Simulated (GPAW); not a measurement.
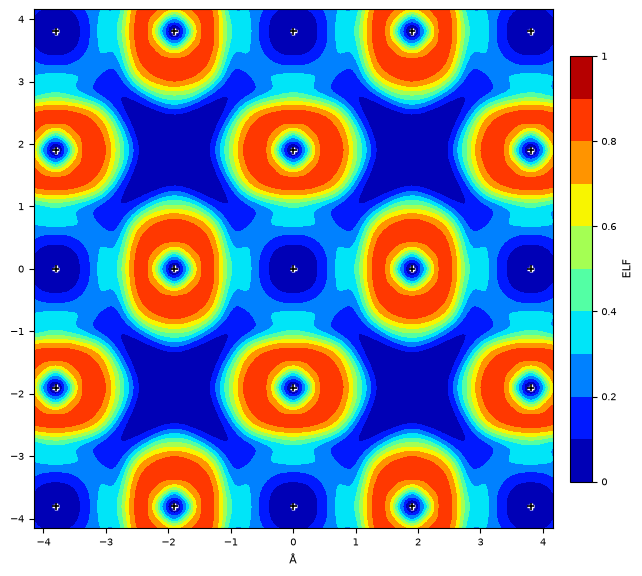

The electron localisation function on a plane through atoms (crosses mark nuclei in the plane).

Level of theory: Kohn-Sham DFT of a periodic cell, PBEsol, PAW data sets made by gpaw-setup for the functional (GPAW 26.7.0).

Candidates:
A. CuO, a = 4.68 Å, b = 3.42 Å, c = 5.13 Å, α = 90.00°, β = 99.54°, γ = 90.00°. Space group C2/c.
B. PbSe, a = 6.12 Å, b = 6.12 Å, c = 6.12 Å, α = 90.00°, β = 90.00°, γ = 90.00°. Space group Fm-3m.
C. WO$_{3}$, a = 3.81 Å, b = 3.81 Å, c = 3.81 Å, α = 90.00°, β = 90.00°, γ = 90.00°. Space group Pm-3m; a structure from a database of computed crystals, not necessarily the ambient phase.

### Which candidate gave the map?

Candidate C: WO$_{3}$ on the (100) plane of the conventional cell, which holds W and O. W–O (1.90 Å): the ELF peaks at about 0.85 in the valence shell of O, 0.5 Å from its nucleus, and is about 0.35 at the midpoint.

Time and hardware: 3 timed runs behind this (PBEsol single point; inputs of 2 to 4 atoms) needed 17 s to 5.5 min of wall time each, on one thread of Intel Xeon 6975P-C (Granite Rapids) or Intel Xeon Platinum 8259CL (Skylake/Cascade Lake). The hosts were shared, so the times are rough.
